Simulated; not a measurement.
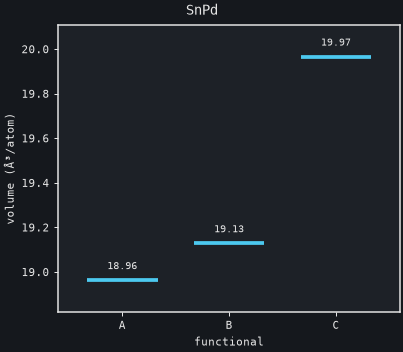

The plot gives the computed volume by functional for SnPd, space group Pnma (No. 62). The labels are replaced by letters. In alphabetical order the cases are: PBE; PBE+D3(BJ); PBEsol.

Cell as given: a = 6.130 Å, b = 3.870 Å, c = 6.320 Å, α = 90.00°, β = 90.00°, γ = 90.00°; 8 atoms.

Method: volume and cell lengths of one structure relaxed by several density functionals; plane waves with PAW datasets, Γ-centred k mesh. All runs: no spin polarisation.

- occupations: Gaussian
- smearing width: 0.1 eV

The space group named is that of the starting cell.

Which letter stands for which functional?

Answer. A: PBEsol (19.0 Å³/atom); B: PBE+D3(BJ) (19.1 Å³/atom); C: PBE (20.0 Å³/atom).

Run times: 3 of the runs behind this (inputs of 8 atoms) took 5.2 to 6 min of wall time each, on 2 threads of Arm Neoverse V1. The hosts were shared, so the times are rough. The program was a development build.
